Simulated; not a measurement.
Structure data:

```cif
data_structure
_symmetry_space_group_name_H-M 'P 1'
_symmetry_Int_Tables_number 1
_cell_length_a 5.2731
_cell_length_b 5.2731
_cell_length_c 5.2731
_cell_angle_alpha 90.000
_cell_angle_beta 90.000
_cell_angle_gamma 90.000
_cell_volume 146.62
loop_
_atom_site_label
_atom_site_type_symbol
_atom_site_fract_x
_atom_site_fract_y
_atom_site_fract_z
_atom_site_occupancy
Al1 Al 0.00000 0.00000 0.00000 1
P1 P 0.25000 0.25000 0.25000 1
Al2 Al 0.00000 0.50000 0.50000 1
P2 P 0.25000 0.75000 0.75000 1
Al3 Al 0.50000 0.00000 0.50000 1
P3 P 0.75000 0.25000 0.75000 1
Al4 Al 0.50000 0.50000 0.00000 1
P4 P 0.75000 0.75000 0.25000 1
```

Question: What crystal do these data define?

Answer: The compound is AlP. The atoms follow space group F-43m (No. 216); the Bravais lattice is face-centred cubic. It belongs to the family called zinc blende (sphalerite type). Counting shared atoms by their share gives 4 Al, 4 P, or 8 atoms. The neighbours of Al are four P in a tetrahedral arrangement at 2.28 Å. P is linked to four Al in a tetrahedral arrangement at 2.28 Å. The bonds build a three-dimensional framework.

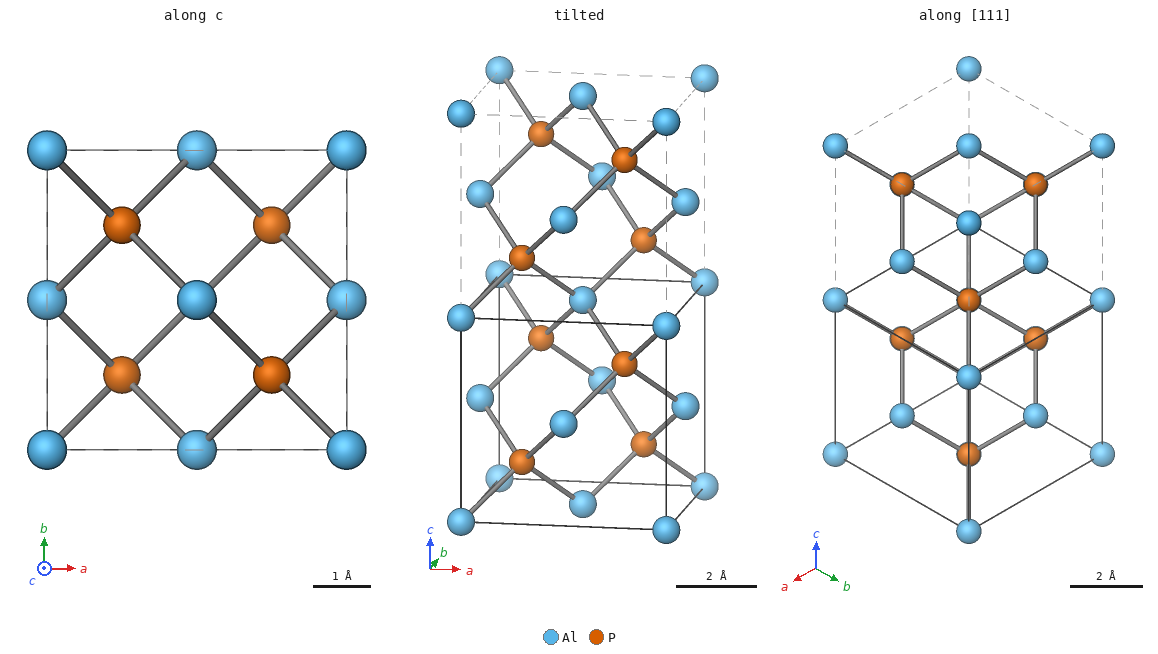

Shown here is a ball-and-stick view of the crystal, taken along the c axis, slightly off an axis and along [111]. The structure is repeated 1×1×2 times; solid lines mark one conventional unit cell.

The structure comes from a structure as deposited in the Crystallography Open Database. It was relaxed with the program, DFT PBEsol, scalar-relativistic, plane waves, PAW under a constraint or pressure on the cell, so some stress remains.

At this level of theory the cell isn't at rest (compressed, at 12 GPa), so its distances can differ from those at equilibrium, the more so the softer the solid.

Time and hardware: the PBEsol cell relaxation behind this (2 atoms in its input) needed 4.4 s (wall time) on one thread of Intel Xeon Platinum 8259CL (Skylake/Cascade Lake), with a peak memory of 0.36 GiB. Launch command: `dft run input.yaml --threads 1 --pin off --max-ram 3072MiB --backend cpu --events-out ev --progress --plain --runs-dir out`. The host was shared, and the program was a development build.
